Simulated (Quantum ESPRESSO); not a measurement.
**Electronic-structure run, with input and output: Br (part 2 of 3)**

Br (4 atoms in the cell); Kohn-Sham DFT of a periodic cell, r2SCAN, SG15 PBE 1.2, no spin polarisation (Quantum ESPRESSO 7.5); cutoff 625.86 eV, 7×7×3 k-mesh, fermi-dirac of 0.05 eV. The structure derives from an entry of the Crystallography Open Database.

Geometry of the input (Å; fractional positions):
```
3.3632  -2.3226  0.0000
3.3632  2.3226  0.0000
0.0000  0.0000  8.7023
Br 0.3651  0.6349  0.3901
Br 0.1349  0.8651  0.8901
Br 0.6349  0.3651  0.6099
Br 0.8651  0.1349  0.1099
```

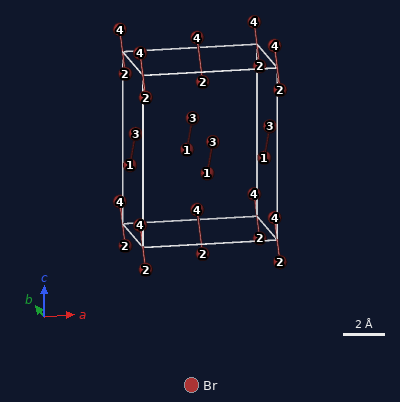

Fig. 1: The structure as given in the input (ball-and-stick view of the cell 2 times as large as that of the calculation, set on its symmetry axes, seen slightly off an axis; atoms are numbered from 1 in the order of the input). An atom can appear more than once, as a periodic image.

The program's output, continued
```
   -15.3587 -15.2119 -12.3022 -11.9943  -3.6774  -3.2260  -1.2438  -1.0353
    -0.6810  -0.6745   0.3846   0.7133   1.0492   1.0713   3.4965   3.8550
     8.3644   8.7431   9.8970  10.3770  10.9119

          k = 0.1798 0.2604 0.0000 (  4849 PWs)   bands (ev):

   -15.3162 -15.1064 -12.3719 -11.9488  -3.8689  -3.2172  -1.6883  -1.5388
    -0.8644  -0.8288   0.5726   0.7167   0.9010   1.0313   3.5630   4.0076
     8.9436   9.1189  10.1134  10.1294  10.9434

          k = 0.1798 0.2604 0.1622 (  4824 PWs)   bands (ev):

   -15.2679 -15.1634 -12.2637 -12.0527  -3.6979  -3.3474  -1.8362  -1.5530
    -0.8498  -0.8093   0.5393   0.8057   0.9656   1.0493   3.6436   3.9004
     8.9913   9.1574  10.0959  10.3194  10.9963

          k = 0.1798 0.2604-0.1622 (  4824 PWs)   bands (ev):

   -15.2679 -15.1634 -12.2637 -12.0527  -3.6979  -3.3474  -1.8362  -1.5530
    -0.8498  -0.8093   0.5393   0.8057   0.9656   1.0493   3.6436   3.9004
     8.9913   9.1574  10.0960  10.3196  10.9967

          k = 0.2697 0.3906 0.0000 (  4822 PWs)   bands (ev):

   -15.1954 -15.1190 -12.2428 -12.0935  -3.7999  -3.5693  -1.8399  -1.7678
    -0.9093  -0.8918   0.4219   0.4309   0.9172   0.9778   3.8804   4.0147
     8.8853   8.8958  10.7475  11.1936  11.4035

          k = 0.2697 0.3906 0.1622 (  4828 PWs)   bands (ev):

   -15.1767 -15.1385 -12.2061 -12.1314  -3.6470  -3.4999  -2.1501  -2.0062
    -0.9448  -0.9216   0.5831   0.6571   1.0440   1.1500   3.7274   3.8484
     9.0910   9.1078  10.4339  10.6129  11.4797

          k = 0.2697 0.3906-0.1622 (  4828 PWs)   bands (ev):

   -15.1767 -15.1385 -12.2061 -12.1314  -3.6470  -3.4999  -2.1502  -2.0062
    -0.9448  -0.9216   0.5831   0.6571   1.0440   1.1500   3.7274   3.8484
     9.0910   9.1078  10.4339  10.6129  11.4802

          k = 0.0899-0.1302 0.0000 (  4853 PWs)   bands (ev):

   -15.4244 -15.1285 -12.4622 -11.8434  -3.8714  -2.9396  -1.3016  -1.2122
    -0.7077  -0.6802   0.4443   0.9122   1.0297   1.0755   3.3376   4.0425
     8.1623   8.6670   9.4863  10.5745  10.7059

          k = 0.0899-0.1302 0.1622 (  4843 PWs)   bands (ev):

   -15.3587 -15.2119 -12.3022 -11.9943  -3.6774  -3.2260  -1.2438  -1.0353
    -0.6810  -0.6745   0.3846   0.7133   1.0492   1.0713   3.4965   3.8550
     8.3644   8.7431   9.8970  10.3770  10.9134

          k = 0.0899-0.1302-0.1622 (  4843 PWs)   bands (ev):

   -15.3587 -15.2119 -12.3022 -11.9943  -3.6774  -3.2260  -1.2438  -1.0353
    -0.6809  -0.6745   0.3846   0.7133   1.0492   1.0713   3.4965   3.8550
     8.3644   8.7431   9.8970  10.3770  10.9110

          k = 0.1798-0.0000 0.0000 (  4846 PWs)   bands (ev):

   -15.4248 -15.1127 -12.4614 -11.8067  -3.8392  -2.8961  -1.1455  -1.1212
    -1.0255  -0.8955   0.3116   0.8312   0.9270   1.1098   3.3747   4.0259
     8.4223   8.7871   9.2403  10.6269  11.2940

          k = 0.1798-0.0000 0.1622 (  4846 PWs)   bands (ev):

   -15.3559 -15.2013 -12.2918 -11.9661  -3.6487  -3.1985  -1.0464  -1.0001
    -0.9383  -0.8317   0.2339   0.5479   1.0119   1.1007   3.4551   3.7766
     8.7423   8.9753   9.7625  10.4272  11.1544

          k = 0.1798-0.0000-0.1622 (  4846 PWs)   bands (ev):

   -15.3559 -15.2013 -12.2918 -11.9661  -3.6487  -3.1985  -1.0464  -1.0001
    -0.9383  -0.8317   0.2339   0.5479   1.0119   1.1007   3.4551   3.7766
     8.7422   8.9753   9.7625  10.4272  11.1540

          k = 0.2697 0.1302 0.0000 (  4832 PWs)   bands (ev):

   -15.3524 -15.0815 -12.4043 -11.8501  -3.8198  -3.0299  -1.5842  -1.5456
    -1.1333  -0.9337   0.4003   0.6625   0.9041   1.0653   3.4151   3.9387
     9.2334   9.3286   9.6453  10.2124  10.6736

          k = 0.2697 0.1302 0.1622 (  4844 PWs)   bands (ev):

   -15.2916 -15.1571 -12.2611 -11.9851  -3.6564  -3.2695  -1.5830  -1.4785
    -0.9603  -0.9411   0.2756   0.6302   0.8717   1.0450   3.5311   3.7998
     9.3411   9.5325  10.0395  10.2077  10.9364

          k = 0.2697 0.1302-0.1622 (  4844 PWs)   bands (ev):

   -15.2916 -15.1571 -12.2611 -11.9851  -3.6564  -3.2695  -1.5830  -1.4785
    -0.9603  -0.9411   0.2756   0.6302   0.8717   1.0450   3.5311   3.7998
     9.3411   9.5325  10.0395  10.2077  10.9368

          k = 0.3596 0.2604 0.0000 (  4828 PWs)   bands (ev):

   -15.2455 -15.0713 -12.3100 -11.9685  -3.8036  -3.3355  -1.8555  -1.8465
    -1.2018  -0.9772   0.4074   0.4314   0.9229   1.0397   3.6093   3.9131
     9.2416   9.5854  10.1461  10.9336  11.3436

          k = 0.3596 0.2604 0.1622 (  4833 PWs)   bands (ev):

   -15.2048 -15.1180 -12.2230 -12.0526  -3.6615  -3.3930  -2.0509  -1.8649
    -1.1439  -1.0574   0.3832   0.7239   0.8474   1.0727   3.6380   3.8275
     9.4008   9.7116  10.4247  10.6086  10.7636

          k = 0.3596 0.2604-0.1622 (  4833 PWs)   bands (ev):

   -15.2048 -15.1180 -12.2230 -12.0526  -3.6615  -3.3930  -2.0509  -1.8649
    -1.1439  -1.0574   0.3832   0.7239   0.8474   1.0727   3.6380   3.8275
     9.4009   9.7116  10.4247  10.6085  10.7630

          k =-0.1798-0.5208 0.0000 (  4817 PWs)   bands (ev):

   -15.1570 -15.1195 -12.1940 -12.1263  -3.6993  -3.6575  -1.8675  -1.7689
    -1.2278  -1.0091   0.3455   0.3897   0.8253   1.0741   3.9029   3.9555
     9.1833   9.5391  10.6419  11.8428  11.8838

          k =-0.1798-0.5208 0.1622 (  4823 PWs)   bands (ev):

   -15.1476 -15.1289 -12.1780 -12.1441  -3.5883  -3.5414  -2.0998  -2.0330
    -1.2794  -1.1417   0.5249   0.7424   0.9945   1.1248   3.7343   3.8072
     9.3456   9.6689  10.6294  11.2869  11.4735

          k =-0.1798-0.5208-0.1622 (  4823 PWs)   bands (ev):

   -15.1476 -15.1289 -12.1780 -12.1441  -3.5883  -3.5414  -2.0998  -2.0329
    -1.2794  -1.1417   0.5249   0.7424   0.9945   1.1248   3.7343   3.8072
     9.3456   9.6689  10.6294  11.2865  11.4731

          k =-0.0899-0.3906 0.0000 (  4827 PWs)   bands (ev):

   -15.2266 -15.1194 -12.2801 -12.0653  -3.8384  -3.4563  -1.6536  -1.5357
    -1.2280  -0.9720   0.5379   0.5549   0.7539   1.1077   3.8287   4.0537
     9.4700   9.4811  10.4650  10.8815  11.5214

          k =-0.0899-0.3906 0.1622 (  4831 PWs)   bands (ev):

   -15.2008 -15.1472 -12.2266 -12.1193  -3.6694  -3.4450  -1.9411  -1.7494
    -1.2212  -1.0676   0.7104   0.8061   1.0216   1.1063   3.7169   3.8820
     9.4786   9.5527  10.5229  10.9483  11.2663

          k =-0.0899-0.3906-0.1622 (  4831 PWs)   bands (ev):

   -15.2008 -15.1472 -12.2266 -12.1193  -3.6694  -3.4450  -1.9411  -1.7494
    -1.2212  -1.0676   0.7104   0.8061   1.0216   1.1063   3.7169   3.8820
     9.4786   9.5527  10.5229  10.9483  11.2660

          k =-0.0000-0.2604 0.0000 (  4831 PWs)   bands (ev):

   -15.3472 -15.1221 -12.3988 -11.9396  -3.8868  -3.1550  -1.4653  -1.3621
    -0.9709  -0.7887   0.6584   0.8396   0.8551   1.1266   3.4979   4.0488
     8.6982   9.2818  10.1355  10.4561  11.0109

          k =-0.0000-0.2604 0.1622 (  4834 PWs)   bands (ev):

   -15.2957 -15.1837 -12.2812 -12.0522  -3.7041  -3.3210  -1.6199  -1.3048
    -0.9294  -0.8387   0.6326   0.9143   0.9940   1.0572   3.6252   3.9290
     8.7258   9.0805  10.4186  10.7396  10.9745

          k =-0.0000-0.2604-0.1622 (  4834 PWs)   bands (ev):

   -15.2957 -15.1837 -12.2812 -12.0522  -3.7041  -3.3210  -1.6199  -1.3048
    -0.9294  -0.8387   0.6326   0.9143   0.9940   1.0572   3.6252   3.9290
     8.7258   9.0805  10.4188  10.7397  10.9760

          k = 0.1798-0.2604 0.0000 (  4849 PWs)   bands (ev):

   -15.3162 -15.1064 -12.3719 -11.9488  -3.8689  -3.2172  -1.6883  -1.5388
    -0.8644  -0.8288   0.5726   0.7167   0.9010   1.0313   3.5630   4.0076
     8.9436   9.1189  10.1135  10.1294  10.9434

          k = 0.1798-0.2604 0.1622 (  4824 PWs)   bands (ev):

   -15.2679 -15.1634 -12.2637 -12.0527  -3.6979  -3.3474  -1.8362  -1.5530
    -0.8498  -0.8093   0.5393   0.8057   0.9656   1.0493   3.6436   3.9004
     8.9913   9.1574  10.0959  10.3194  10.9963

          k = 0.1798-0.2604-0.1622 (  4824 PWs)   bands (ev):

   -15.2679 -15.1634 -12.2637 -12.0527  -3.6979  -3.3474  -1.8362  -1.5530
    -0.8498  -0.8093   0.5393   0.8057   0.9656   1.0493   3.6436   3.9004
     8.9913   9.1574  10.0959  10.3194  10.9967

          k = 0.2697-0.1302 0.0000 (  4832 PWs)   bands (ev):

   -15.3524 -15.0815 -12.4043 -11.8501  -3.8198  -3.0299  -1.5842  -1.5456
    -1.1333  -0.9337   0.4003   0.6625   0.9041   1.0653   3.4151   3.9387
     9.2334   9.3286   9.6453  10.2123  10.6732

          k = 0.2697-0.1302 0.1622 (  4844 PWs)   bands (ev):

   -15.2916 -15.1571 -12.2611 -11.9851  -3.6564  -3.2695  -1.5830  -1.4785
    -0.9603  -0.9411   0.2756   0.6302   0.8717   1.0450   3.5311   3.7998
     9.3411   9.5325  10.0395  10.2078  10.9369

          k = 0.2697-0.1302-0.1622 (  4844 PWs)   bands (ev):

   -15.2916 -15.1571 -12.2611 -11.9851  -3.6564  -3.2695  -1.5830  -1.4785
    -0.9603  -0.9411   0.2756   0.6302   0.8717   1.0450   3.5311   3.7998
     9.3411   9.5325  10.0395  10.2077  10.9363

          k = 0.3596-0.0000 0.0000 (  4820 PWs)   bands (ev):

   -15.3268 -15.0454 -12.3843 -11.8104  -3.7602  -3.0023  -1.8651  -1.4391
    -1.3407  -1.2440   0.2145   0.3976   0.8051   1.1311   3.4065   3.8839
     9.3486   9.5347   9.6726  10.5611  10.9373

          k = 0.3596-0.0000 0.1622 (  4836 PWs)   bands (ev):

   -15.2639 -15.1243 -12.2355 -11.9498  -3.6132  -3.2509  -1.7826  -1.5882
    -1.1711  -1.0327   0.0884   0.4728   0.7092   1.0378   3.4507   3.6910
     9.7065   9.9289  10.3108  10.6941  10.7635

          k = 0.3596-0.0000-0.1622 (  4836 PWs)   bands (ev):

   -15.2639 -15.1243 -12.2355 -11.9498  -3.6132  -3.2509  -1.7826  -1.5882
    -1.1711  -1.0327   0.0884   0.4728   0.7092   1.0378   3.4507   3.6910
     9.7065   9.9289  10.3108  10.6941  10.7635

          k = 0.4495 0.1302 0.0000 (  4835 PWs)   bands (ev):

   -15.2599 -15.0221 -12.3304 -11.8583  -3.7323  -3.1349  -2.1652  -1.7699
    -1.3384  -1.3096   0.1491   0.2476   0.8658   1.1304   3.4165   3.8095
     9.3189  10.0287  10.0288  10.1743  11.0356

          k = 0.4495 0.1302 0.1622 (  4832 PWs)   bands (ev):

   -15.2058 -15.0876 -12.2085 -11.9732  -3.6095  -3.3110  -2.0721  -1.8799
    -1.3415  -1.1784   0.1528   0.5539   0.5968   0.9752   3.4917   3.7005
     9.7810   9.8731  10.2643  10.8169  10.8691

          k = 0.4495 0.1302-0.1622 (  4832 PWs)   bands (ev):

   -15.2058 -15.0876 -12.2085 -11.9732  -3.6095  -3.3110  -2.0721  -1.8799
    -1.3415  -1.1784   0.1528   0.5539   0.5968   0.9752   3.4917   3.7005
     9.7810   9.8731  10.2643  10.8163  10.8690

          k =-0.0899-0.6510 0.0000 (  4830 PWs)   bands (ev):

   -15.1880 -15.0435 -12.2586 -11.9833  -3.7100  -3.4054  -2.1660  -1.7628
    -1.4080  -1.3978   0.1023   0.3440   0.8671   1.1414   3.5966   3.8334
     9.7916  10.0088  10.6336  10.8081  11.4152

          k =-0.0899-0.6510 0.1622 (  4832 PWs)   bands (ev):

   -15.1538 -15.0817 -12.1887 -12.0512  -3.6036  -3.4177  -2.0841  -1.9440
    -1.5953  -1.4620   0.3583   0.5819   0.8458   0.9871   3.6140   3.7657
    10.1036  10.1879  10.3184  10.8424  11.2065

          k =-0.0899-0.6510-0.1622 (  4832 PWs)   bands (ev):

   -15.1538 -15.0817 -12.1887 -12.0512  -3.6036  -3.4177  -2.0841  -1.9440
    -1.5953  -1.4620   0.3583   0.5819   0.8458   0.9871   3.6140   3.7657
    10.1036  10.1879  10.3184  10.8425  11.2065

          k =-0.0000-0.5208 0.0000 (  4812 PWs)   bands (ev):

   -15.1401 -15.1202 -12.1713 -12.1401  -3.6788  -3.6298  -1.8508  -1.5563
    -1.4739  -1.3212   0.2994   0.4027   0.7539   1.1438   3.9038   3.9238
     9.9970  10.2458  11.0810  11.2335  11.3640

          k =-0.0000-0.5208 0.1622 (  4813 PWs)   bands (ev):

   -15.1350 -15.1250 -12.1645 -12.1488  -3.5707  -3.5291  -1.8766  -1.7926
    -1.7469  -1.4914   0.5449   0.8428   0.9576   1.0407   3.7373   3.7902
    10.2744  10.4410  10.8335  11.0496  11.3012

          k =-0.0000-0.5208-0.1622 (  4813 PWs)   bands (ev):

   -15.1350 -15.1250 -12.1645 -12.1488  -3.5707  -3.5291  -1.8766  -1.7926
    -1.7469  -1.4914   0.5449   0.8428   0.9576   1.0406   3.7373   3.7902
    10.2744  10.4411  10.8335  11.0497  11.3015

          k = 0.0899-0.3906 0.0000 (  4827 PWs)   bands (ev):

   -15.2266 -15.1194 -12.2801 -12.0653  -3.8384  -3.4563  -1.6536  -1.5357
    -1.2280  -0.9720   0.5379   0.5549   0.7539   1.1077   3.8287   4.0537
     9.4700   9.4811  10.4650  10.8815  11.5215

          k = 0.0899-0.3906 0.1622 (  4831 PWs)   bands (ev):

   -15.2008 -15.1472 -12.2266 -12.1193  -3.6694  -3.4450  -1.9411  -1.7494
    -1.2212  -1.0676   0.7104   0.8061   1.0216   1.1063   3.7169   3.8820
     9.4786   9.5527  10.5229  10.9483  11.2671

          k = 0.0899-0.3906-0.1622 (  4831 PWs)   bands (ev):

   -15.2008 -15.1472 -12.2266 -12.1193  -3.6694  -3.4450  -1.9411  -1.7494
    -1.2212  -1.0676   0.7104   0.8061   1.0216   1.1063   3.7169   3.8820
     9.4786   9.5527  10.5229  10.9483  11.2668

          k = 0.2697-0.3906 0.0000 (  4822 PWs)   bands (ev):

   -15.1954 -15.1190 -12.2428 -12.0935  -3.7999  -3.5693  -1.8399  -1.7678
    -0.9093  -0.8918   0.4219   0.4309   0.9172   0.9778   3.8804   4.0147
     8.8853   8.8958  10.7475  11.1936  11.4035

          k = 0.2697-0.3906 0.1622 (  4828 PWs)   bands (ev):

   -15.1767 -15.1385 -12.2061 -12.1314  -3.6470  -3.4999  -2.1502  -2.0062
    -0.9448  -0.9216   0.5831   0.6571   1.0440   1.1500   3.7274   3.8484
     9.0910   9.1078  10.4339  10.6129  11.4797

          k = 0.2697-0.3906-0.1622 (  4828 PWs)   bands (ev):

   -15.1767 -15.1385 -12.2061 -12.1314  -3.6470  -3.4999  -2.1501  -2.0062
    -0.9448  -0.9216   0.5831   0.6571   1.0440   1.1500   3.7274   3.8484
     9.0910   9.1078  10.4339  10.6130  11.4796

          k = 0.3596-0.2604 0.0000 (  4828 PWs)   bands (ev):

   -15.2455 -15.0713 -12.3100 -11.9685  -3.8036  -3.3355  -1.8555  -1.8465
    -1.2018  -0.9772   0.4074   0.4314   0.9229   1.0397   3.6093   3.9131
     9.2416   9.5854  10.1461  10.9336  11.3443

          k = 0.3596-0.2604 0.1622 (  4833 PWs)   bands (ev):

   -15.2048 -15.1180 -12.2230 -12.0526  -3.6615  -3.3930  -2.0509  -1.8649
    -1.1439  -1.0574   0.3832   0.7239   0.8474   1.0727   3.6380   3.8275
     9.4008   9.7116  10.4247  10.6085  10.7630

          k = 0.3596-0.2604-0.1622 (  4833 PWs)   bands (ev):

   -15.2048 -15.1180 -12.2230 -12.0526  -3.6615  -3.3930  -2.0509  -1.8649
    -1.1439  -1.0574   0.3832   0.7239   0.8474   1.0727   3.6380   3.8275
     9.4009   9.7116  10.4248  10.6085  10.7631

          k = 0.4495-0.1302 0.0000 (  4835 PWs)   bands (ev):

   -15.2599 -15.0221 -12.3304 -11.8583  -3.7323  -3.1349  -2.1652  -1.7699
    -1.3384  -1.3096   0.1491   0.2476   0.8658   1.1304   3.4165   3.8095
     9.3189  10.0287  10.0288  10.1743  11.0359

          k = 0.4495-0.1302 0.1622 (  4832 PWs)   bands (ev):

   -15.2058 -15.0876 -12.2085 -11.9732  -3.6095  -3.3110  -2.0721  -1.8799
    -1.3415  -1.1784   0.1528   0.5539   0.5968   0.9752   3.4917   3.7005
     9.7810   9.8731  10.2643  10.8163  10.8691

          k = 0.4495-0.1302-0.1622 (  4832 PWs)   bands (ev):

   -15.2058 -15.0876 -12.2085 -11.9732  -3.6095  -3.3110  -2.0721  -1.8799
    -1.3415  -1.1784   0.1528   0.5539   0.5968   0.9752   3.4917   3.7005
     9.7810   9.8731  10.2643  10.8164  10.8691

          k = 0.5395-0.0000 0.0000 (  4838 PWs)   bands (ev):

   -15.2454 -14.9903 -12.3210 -11.8136  -3.6745  -3.0851  -2.4630  -1.7738
    -1.4801  -1.2522  -0.0977   0.0473   0.7895   1.1546   3.3847   3.7737
     9.0619   9.3367   9.5163  10.1896  11.7348

          k = 0.5395-0.0000 0.1622 (  4838 PWs)   bands (ev):

   -15.1879 -15.0610 -12.1895 -11.9366  -3.5664  -3.2835  -2.3366  -2.0124
    -1.3060  -1.1333   0.0453   0.3231   0.4912   0.8948   3.3957   3.5926
     9.4662   9.7245  10.2140  10.5344  11.1725

          k = 0.5395-0.0000-0.1622 (  4838 PWs)   bands (ev):

   -15.1879 -15.0610 -12.1895 -11.9366  -3.5664  -3.2835  -2.3366  -2.0124
    -1.3060  -1.1333   0.0453   0.3231   0.4912   0.8948   3.3957   3.5926
     9.4662   9.7245  10.2140  10.5344  11.1726

          k =-0.0000-0.7812 0.0000 (  4818 PWs)   bands (ev):

   -15.2177 -14.9954 -12.2968 -11.8618  -3.6745  -3.1785  -2.4655  -1.7557
    -1.5969  -1.3128  -0.1198   0.1669   0.8576   1.1584   3.3975   3.7519
     9.1092   9.8139   9.8337  10.1476  11.7274

          k =-0.0000-0.7812 0.1622 (  4843 PWs)   bands (ev):

   -15.1668 -15.0562 -12.1846 -11.9677  -3.5750  -3.3249  -2.3350  -1.9998
    -1.5184  -1.2513   0.2357   0.2551   0.6435   0.8734   3.4588   3.6528
     9.6047   9.6947  10.4682  10.5688  11.1996

          k =-0.0000-0.7812-0.1622 (  4843 PWs)   bands (ev):

   -15.1668 -15.0562 -12.1846 -11.9677  -3.5750  -3.3249  -2.3350  -1.9998
    -1.5184  -1.2513   0.2357   0.2551   0.6435   0.8734   3.4588   3.6528
     9.6047   9.6947  10.4682  10.5688  11.2000

          k = 0.0899-0.6510 0.0000 (  4830 PWs)   bands (ev):

   -15.1880 -15.0435 -12.2586 -11.9833  -3.7100  -3.4054  -2.1660  -1.7628
    -1.4080  -1.3978   0.1023   0.3440   0.8671   1.1414   3.5966   3.8334
     9.7916  10.0088  10.6336  10.8081  11.4152

          k = 0.0899-0.6510 0.1622 (  4832 PWs)   bands (ev):

   -15.1538 -15.0817 -12.1887 -12.0512  -3.6036  -3.4177  -2.0841  -1.9440
    -1.5953  -1.4620   0.3583   0.5819   0.8458   0.9871   3.6140   3.7657
    10.1036  10.1879  10.3184  10.8424  11.2065

          k = 0.0899-0.6510-0.1622 (  4832 PWs)   bands (ev):

   -15.1538 -15.0817 -12.1887 -12.0512  -3.6036  -3.4177  -2.0841  -1.9440
    -1.5953  -1.4620   0.3583   0.5819   0.8458   0.9871   3.6140   3.7657
    10.1036  10.1879  10.3184  10.8425  11.2066

          k = 0.1798-0.5208 0.0000 (  4817 PWs)   bands (ev):

   -15.1570 -15.1195 -12.1940 -12.1263  -3.6993  -3.6575  -1.8675  -1.7689
    -1.2278  -1.0091   0.3455   0.3897   0.8253   1.0741   3.9029   3.9555
     9.1833   9.5391  10.6419  11.8436  11.8861

          k = 0.1798-0.5208 0.1622 (  4823 PWs)   bands (ev):

   -15.1476 -15.1289 -12.1780 -12.1441  -3.5883  -3.5414  -2.0998  -2.0330
    -1.2794  -1.1417   0.5249   0.7424   0.9945   1.1248   3.7343   3.8072
     9.3456   9.6689  10.6294  11.2865  11.4731

          k = 0.1798-0.5208-0.1622 (  4823 PWs)   bands (ev):

   -15.1476 -15.1289 -12.1780 -12.1441  -3.5883  -3.5414  -2.0998  -2.0329
    -1.2794  -1.1417   0.5249   0.7424   0.9945   1.1248   3.7343   3.8072
     9.3456   9.6689  10.6294  11.2865  11.4739

     the Fermi energy is     2.2797 ev

!    total energy              =    -107.96572866 Ry
     estimated scf accuracy    <          4.6E-10 Ry
     smearing contrib. (-TS)   =      -0.00000000 Ry
     internal energy E=F+TS    =    -107.96572866 Ry

     The total energy is F=E-TS. E is the sum of the following terms:
     one-electron contribution =     -17.35449890 Ry
     hartree contribution      =      17.88968306 Ry
     xc contribution           =     -20.70285867 Ry
     ewald contribution        =     -87.79805415 Ry

     convergence has been achieved in  14 iterations

     Forces acting on atoms (cartesian axes, Ry/au):

     atom    1 type  1   force =    -0.00000000    0.01579985   -0.02750374
     atom    2 type  1   force =    -0.00000055   -0.01579946   -0.02750716
     atom    3 type  1   force =     0.00000032   -0.01579948    0.02750872
     atom    4 type  1   force =     0.00000023    0.01579909    0.02750218

     Total force =     0.063440     Total SCF correction =     0.000028

     Computing stress (Cartesian axis) and pressure

          total   stress  (Ry/bohr**3)                   (kbar)     P=       10.26
   0.00001416   0.00000000   0.00000000            2.08        0.00        0.00
   0.00000000   0.00003919  -0.00000000            0.00        5.76       -0.00
   0.00000000  -0.00000000   0.00015596            0.00       -0.00       22.94

=------------------------------------------------------------------------------=
   JOB DONE.
=------------------------------------------------------------------------------=
```

Cost: a run of the r2SCAN band structure behind this (4 atoms in its input) took 2.5 min of wall time on 4 MPI ranks of Intel Xeon 6975P-C (Granite Rapids). The host was shared with other jobs, which can slow a run.
